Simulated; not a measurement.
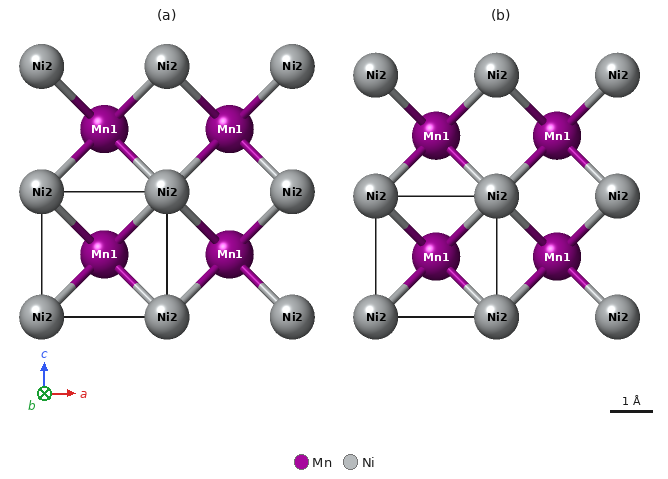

The structure of a crystal of MnNi (a generated structure, set up in Pm-3m) (coarse preliminary run) before (left) and after (right) a relaxation, at one scale.

A ball-and-stick model of the cell of the calculation, repeated 2 × 1 × 2 with one cell outlined, seen along the b axis.

Case: Zn → Mn on all its sites, cell and atoms relaxed.

Computed with an electronic-structure code, DFT PBE, scalar-relativistic, plane waves, PAW.

The input:
```yaml
crystal:
  lattice:
    - [3.0227901606, 0.0, 0.0]
    - [0.0, 3.0227901606, 0.0]
    - [0.0, 0.0, 3.0227901606]
  atoms:
    - { symbol: Mn, position: [0.5, 0.5, 0.5], spin: 4.05 }
    - { symbol: Ni, position: [0.0, 0.0, 0.0], spin: 0.98 }
basis:
  ecutwfc: 420
kpoints:
  mp_grid: { grid: [6, 6, 6] }
hamiltonian:
  xc: pbe
scf:
  occupations: { method: gaussian, width: 0.1 }
output:
  forces: true
  stress: true
  eigenvalues: true
  populations: true
magnetization:
  spin_polarized: true
relax:
  adjacent_minimum: "off"
  f_tol: 0.05
  max_steps: 60
  cell: { stress_tol: 0.5 }
```

### What changed between the two?

After 3 accepted moves (4 points after the start) the energy has fallen by 55.6 meV per atom. All forces vanish by symmetry, so only the cell relaxes. Pressure: −11.64 GPa at the start and −0.02 GPa at the end. At 1 point the geometry stayed and the basis and grid were re-selected for the new cell (energy shift of 0.7 meV per atom at most each time). No atom moves by more than 0.005 Å relative to the cell. Cell: a = b = c 3.023 → 2.917 Å (−3.5 %). Volume −10.1 %. Near-neighbour distances that change, for instance: Mn1–Ni2 2.618 → 2.526 Å. The space group stays Pm-3m (No. 221). The run took roughly 23 core-seconds on a shared host.
